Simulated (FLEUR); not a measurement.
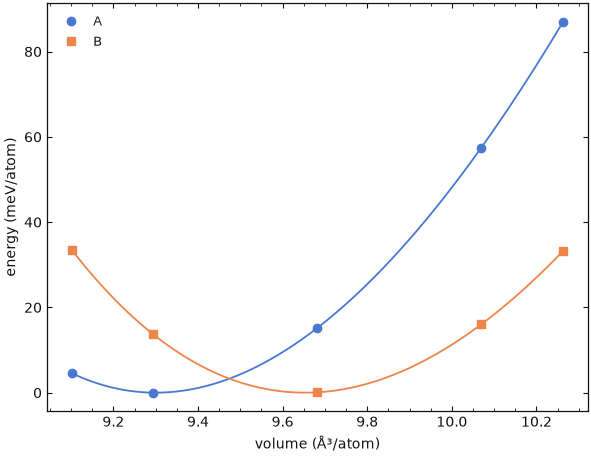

The figure compares two calculations of the energy against volume, each curve from its own zero. The first is for Cr₂C, space group P-3m1 (No. 164).

The cell holds 3 atoms.

Computed with FLEUR MaX-R8.1 (later development tree): all-electron LAPW DFT, collinear spins; energies at scaled volumes of the given cell, shape and fractions fixed, counted from the fit's minimum, third-order Birch-Murnaghan fit. Level: r2SCAN, collinear spin.

k mesh 11×11×6; occupations Fermi–Dirac; smearing width 0.05 eV; potentials all electron; program settings basis FLAPW, kmax 5.24 1/bohr.

In the second, the level changes from r2SCAN to LDA.

Which of A and B is the second calculation, and what did the change do?

Answer. A. The equilibrium volume falls from 9.65 to 9.30 Å³/atom (−3.6 %) and the bulk modulus rises from 308 to 333 GPa (+8.1 %).

For both, limits of the calculation: the atomic fractions, and in a volume scan the shape, are frozen while scaling, which makes layered, chain and framework solids too stiff.

V0 and the bulk modulus come from third-order Birch–Murnaghan fits.
